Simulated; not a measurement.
System: AlGaN₂, space group P-4m2 (No. 115).

Starting cell:
```yaml
crystal:
  lattice:
    - [3.13853, 0.00000, 0.00000]
    - [0.00000, 3.13853, 0.00000]
    - [0.00000, 0.00000, 4.42236]
  atoms:
    - { symbol: Al, position: [0.50000, 0.50000, 0.50000] }
    - { symbol: Ga, position: [0.00000, 0.00000, 0.00000] }
    - { symbol: N, position: [0.50000, 0.00000, 0.73908] }
    - { symbol: N, position: [0.00000, 0.50000, 0.26092] }
```

Computed with an electronic-structure code: deformation of a crystal at fixed volume, lengths along the axis scaled against those across it, fractional coordinates fixed, by plane-wave density functional theory with PAW datasets, free energies less that of the undisturbed cell, pressure positive in compression; scalar-relativistic. Level: r2SCAN, no spin polarisation.

wave cutoff 500 eV; k mesh 8×8×6; occupations Gaussian; smearing width 0.05 eV; k shift (0, 0, 0) (mesh steps); start relaxed; path tetragonal; axis direction (0, 0, 1) (Cartesian unit vector).

What does the calculation give for the energy change and pressure against relative axial ratio? The relative axial ratio takes the values 0.80, 0.85, 0.92, 0.96, 1.00, 1.05, 1.10, 1.20, 1.30.

The energy change is 111 meV/atom at relative axial ratio 0.80 and 329 meV/atom at 1.30; the lowest computed point is at relative axial ratio 1.00 (0 meV/atom), and no other minimum shows. The pressure goes from −4.243 GPa at relative axial ratio 0.80 to −3.307 GPa at 1.30, not monotonically, with a high of 0.005 GPa at 1.00.

```csv
axial ratio relative to the start,energy change (meV/atom),pressure (GPa)
0.80,111,-4.243
0.85,64,-2.321
0.92,19,-0.655
0.96,5,-0.179
1.00,0,0.005
1.05,8,-0.102
1.10,33,-0.500
1.20,141,-1.820
1.30,329,-3.307
```

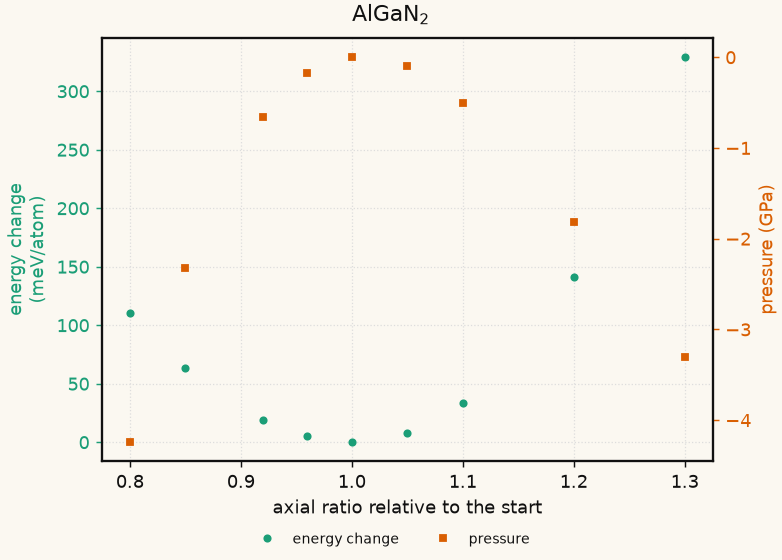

Keep in mind: the atomic fractions, and in a volume scan the shape, are frozen while scaling, which makes layered, chain and framework solids too stiff.

Run times: 9 of the runs behind this (r2SCAN single point; inputs of 4 atoms) took 23 to 35 s of wall time each (median 25 s), on one thread of Intel Xeon at 2.5 GHz (Skylake/Cascade Lake). Launch command: `dft run input.yaml --threads 1 --pin off --max-ram 2560MiB --backend cpu --events-out ev --progress --plain --runs-dir out`. The hosts were shared, and the program was a development build.
